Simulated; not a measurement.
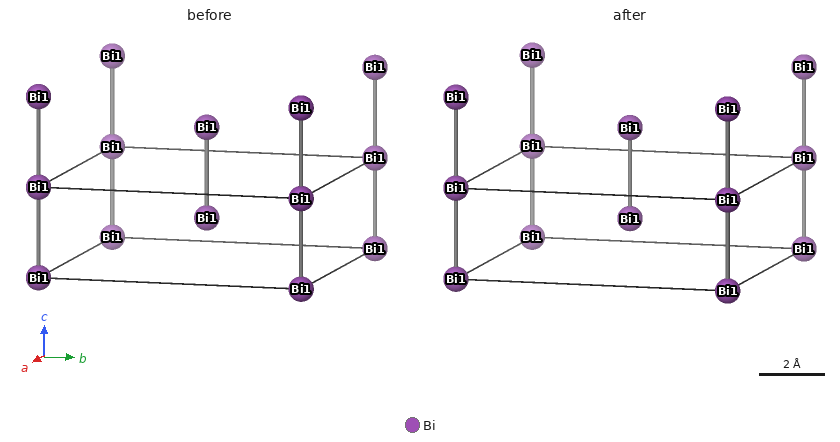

Left: a symmetric starting cell of Bi. Right: the same structure after one change, at the same scale. Style: ball-and-stick. Shown: the conventional cell (2 times the calculation's cell), repeated 1 × 1 × 2 with one cell outlined, slightly off an axis. Lengths and directions refer to the drawn axes.

These are results of DFT PBE, scalar-relativistic, plane waves, PAW, not measurements. Settings: plane-wave cutoff 420 eV; k-point mesh 16 × 16 × 16; occupations gaussian; smearing width 0.1 eV; no spin polarisation.

Question: What distinguishes the right structure from the left one?

Answer: The cell is strained by +0.5 % along c and +3.5 % across it (volume +7.5 %), the atoms keeping their fractional coordinates. No relaxation follows. The starting cell wasn't computed here and needn't be at equilibrium, so the pressure needn't be due to the change alone.

Question: And its effect?

Answer: The pressure is 0.2 GPa (not all of it need come from the change, since the unchanged cell can be under pressure at this level too). The principal stresses (compression positive) are 0.6 GPa along c and −0.1 GPa across it. All forces vanish by symmetry. Among the bonded contacts that change: Bi–Bi 2.861 → 2.874 Å. The space group stays I4/mmm (No. 139).

The PBE single point behind this took 43 s of wall time on one thread (processor not recorded). The command was `dft run input.yaml --threads 1 --pin off --max-ram 1331MiB --backend cpu --events-out ev --progress --plain --runs-dir out`. The program was a development build.
